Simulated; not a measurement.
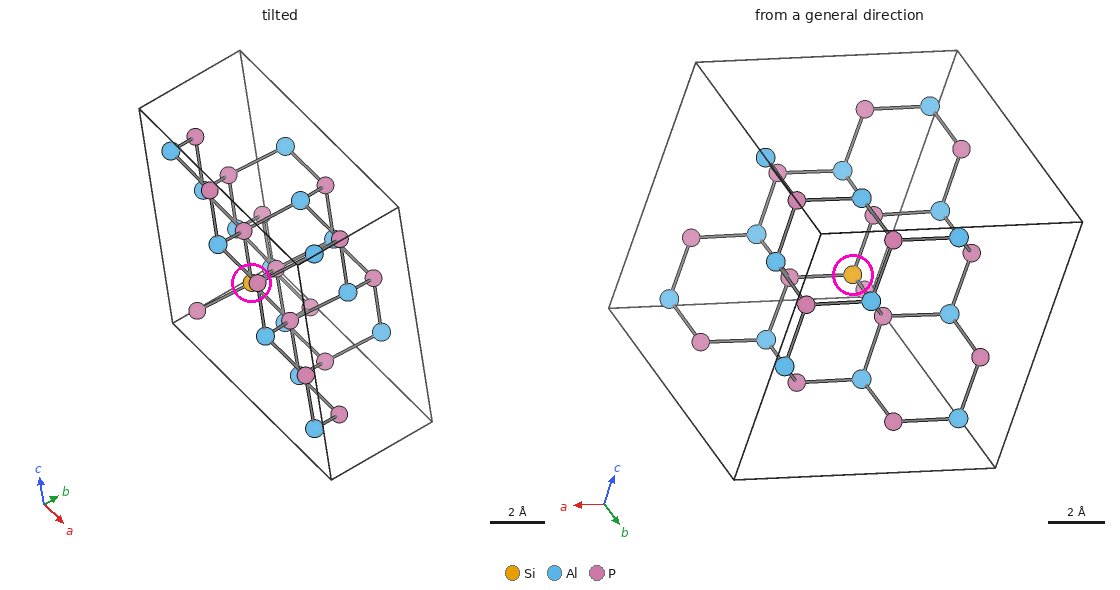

This ball-and-stick model is shown slightly off an axis and from a general direction. Atoms at the boundary of the supercell (the box) are drawn once for each face, edge or corner they touch. The host is AlP, in a cell of 32 sites, and the cell carries a charge of +1. A ring marks the defect's site.

> Spot the defect.

Silicon on an aluminium site (a substitutional impurity). It is bonded to four P in a tetrahedral arrangement at about 2.3 Å.

The atoms were relaxed in the host's cell with DFT PBE, scalar-relativistic, plane waves, PAW.

Run time: the PBE relaxation behind this (32 atoms in its input) took 15 s on 4 threads of AMD EPYC 9R45 (Zen 5), with a peak memory of 1.5 GiB. The machine was shared with other jobs. The program was a development build.
